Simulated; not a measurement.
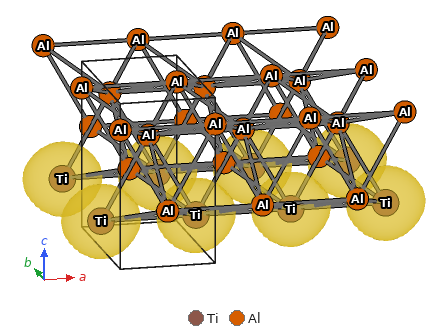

Figure 1: TiAl3. Isosurface of the valence charge density (pseudo) at 0.3 e/Å³ (yellow), seen slightly off an axis. Sticks mark near contacts.

Space group Pmm2; a cell that goes back to a database of computed crystals (as listed there, or changed since), not necessarily the ambient phase; computed without spin polarisation.

All numbers below come from DFT PBEsol, scalar-relativistic, plane waves, PAW.

```
Ti Al
1.0
     2.78139    0.00000    0.00000
     0.00000    4.67107    0.00000
     0.00000    0.00000    4.89340
Ti Al
1 3
Cartesian
  0.0000 2.3355 0.7985
  1.3907 2.3355 3.2495
  1.3907 0.0000 1.6300
  0.0000 0.0000 4.1088
```

Question: How is the density connected at this value?

Answer: At this value the density breaks into separate islands; it holds about 45 % of the electrons treated as valence (semicore included). It bridges none of the near contacts. It is pinched off along the sampled Al–Al (2.78 Å), Ti–Ti (2.78 Å), Ti–Al (2.81 Å) and Al–Al (2.84 Å) contacts. On the grid the lowest density along these lines, outside the cores, is 0.23 e/Å³ (Al–Al, 2.78 Å), 0.25 e/Å³ (Ti–Ti, 2.78 Å), 0.21 e/Å³ (Ti–Al, 2.81 Å) and 0.21 e/Å³ (Al–Al, 2.84 Å).

The PBEsol single point behind this (4 atoms in its input) needed 6.3 s on 2 threads of AMD EPYC 7R43 (Zen 3), with a peak memory of 0.54 GiB. Launch command: `dft run input.yaml --threads 2 --pin off --max-ram 5120MiB --backend cpu --events-out ev --progress --plain --runs-dir out`. The host was shared, and the program was a development build.
